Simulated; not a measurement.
In

```cif
data_structure
_symmetry_space_group_name_H-M 'P 1'
_symmetry_Int_Tables_number 1
_cell_length_a 5.7772
_cell_length_b 3.3355
_cell_length_c 5.5091
_cell_angle_alpha 90.000
_cell_angle_beta 90.000
_cell_angle_gamma 90.000
_cell_volume 106.16
loop_
_atom_site_label
_atom_site_type_symbol
_atom_site_fract_x
_atom_site_fract_y
_atom_site_fract_z
_atom_site_occupancy
In1 In 0.17216 0.00000 0.74639 1
In2 In 0.67216 0.50000 0.74639 1
In3 In 0.32518 0.49734 0.25361 1
In4 In 0.82518 0.99734 0.25361 1
```

Space group P-1; a structure from a database of computed crystals, not necessarily the ambient phase; changed on purpose from its base cell (atoms moved at random by about 0.05 A).

Computed with an electronic-structure code, Kohn-Sham DFT of a periodic cell, PBEsol, built-in PAW.

What will maps of the valence pseudo-density and electron localisation function show?

In–In (3.30 Å): ρ is about 0.14 e/Å³ halfway; the ELF is about 0.25 at the midpoint: no localised pair shows between them.
In–In (3.37 Å): the density is about 0.12 e/Å³ at the midpoint; the ELF is about 0.25 at the midpoint; no localised pair shows between them.
In–In (3.44 Å): the density is about 0.11 e/Å³ at the midpoint; the ELF is about 0.25 at the midpoint; no shared electron pair shows on this line.

Metal or insulator at this level of theory?

It has no gap at the Fermi level in this calculation.

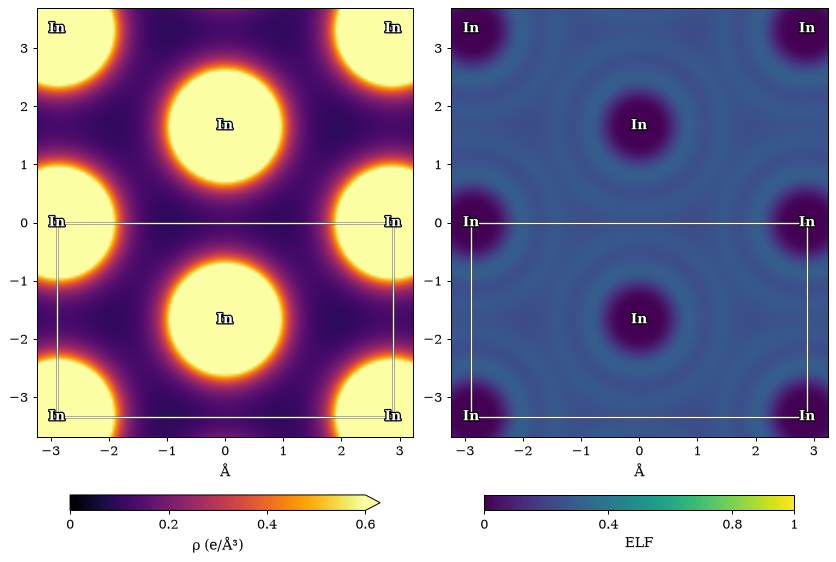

Computed valence pseudo-density and electron localisation function on the (001) plane of the standardised cell, in this order. 

In a PAW calculation such maps are meaningful between the atoms, not at the nuclei.

Timing: a run of the PBEsol single point behind this (2 atoms in its input) took 11 s of wall time on one thread of Intel Xeon at 2.3 GHz, with a peak memory of 0.48 GiB. The command was `dft run input.yaml --threads 1 --pin off --max-ram 3584MiB --backend cpu --events-out ev --progress --plain --runs-dir out`. The host was shared with other jobs. The program was a development build.
